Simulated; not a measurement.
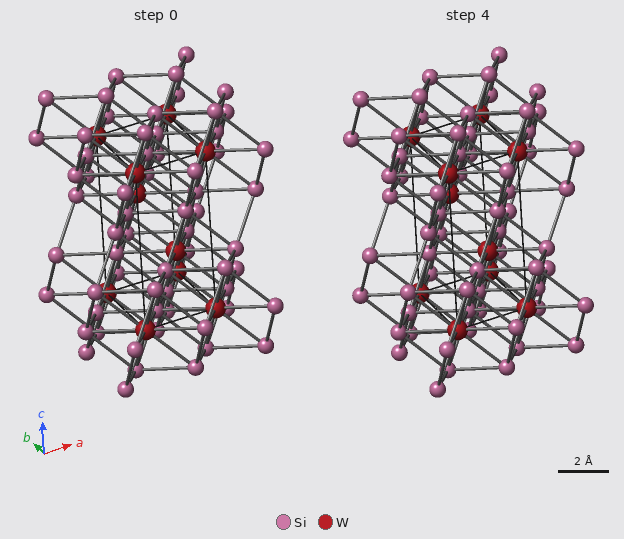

The structure of solid Si2W (set up in Fmmm) before (left) and after (right) a relaxation, at one scale.

A ball-and-stick model of the reduced cell, seen slightly off an axis. Lengths and directions refer to the drawn axes.

Case: film's bulk on the substrate's plane, third vector and atoms relaxed.

All numbers below come from DFT PBE, scalar-relativistic, plane waves, PAW.

The input:
```yaml
crystal:
  lattice:
    - [7.7358807755, 0.0, 0.0]
    - [-3.8679403878, 6.6994692723, 0.0]
    - [0.0, 2.2331564241, 2.3374403096]
  atoms:
    - { symbol: Si, position: [0.6679072943, 0.6666666667, 0.0] }
    - { symbol: Si, position: [0.3345739609, 0.0, 0.0] }
    - { symbol: Si, position: [0.0012406276, 0.3333333333, 0.0] }
    - { symbol: Si, position: [0.9987593724, 0.6666666667, 0.0] }
    - { symbol: Si, position: [0.6654260391, 0.0, 0.0] }
    - { symbol: Si, position: [0.3320927057, 0.3333333333, 0.0] }
    - { symbol: W, position: [0.3333333333, 0.6666666667, 0.0] }
    - { symbol: W, position: [0.0, 0.0, 0.0] }
    - { symbol: W, position: [0.6666666667, 0.3333333333, 0.0] }
basis:
  ecutwfc: 420
kpoints:
  mp_grid: { grid: [6, 6, 15] }
hamiltonian:
  xc: pbe
scf:
  occupations: { method: gaussian, width: 0.1 }
output:
  forces: true
  stress: true
  eigenvalues: true
relax:
  adjacent_minimum: "off"
  f_tol: 0.01
  max_steps: 50
  cell: { fix: [a, b, gamma], stress_tol: 0.1 }
```

Command:
```bash
dft run input.yaml --threads 8 --pin off --max-ram 28672MiB --backend cpu --events-out ev --progress --plain --runs-dir out
```

> Summarise the run.

The largest moves relative to the cell, 0.004 Å, are those of Si1, Si2, Si3, Si4, Si5 and Si6. Si1 goes along [0 −1 1]. W stays in place. The drawn cell changes as follows: a 3.233 → 3.206 Å (−0.8 %), b = c 6.354 → 6.339 Å (−0.2 %), α 75.0° → 75.2°, β 77.3° → 76.7°, γ 77.3° → 76.7°; the volume changes by −1.6 %. Near-neighbour distances that change, for instance: Si1–Si5 2.679 → 2.641 Å, Si1–W8 2.665 → 2.633 Å, W7–W8 3.233 → 3.205 Å, W7–W7 3.233 → 3.206 Å. The space group stays Fmmm (No. 69). After 3 accepted moves (4 points after the start) the energy has fallen by 48.3 meV per cell of the calculation. The largest force component goes from 0.067 to 0.00076 eV/Å. Pressure: 4.57 GPa at the start and 8.01 GPa at the end. At 1 point the geometry stayed and the basis and grid were re-selected for the new cell (energy shift of 0.6 meV per cell of the calculation at most each time).

Time and hardware: the PBE cell relaxation behind this (9 atoms in its input) needed 38 s (wall time) on 8 threads of Intel Xeon Platinum 8259CL (Skylake/Cascade Lake), with a peak memory of 1.1 GiB. The host was shared, so the time is rough. The program was a development build.
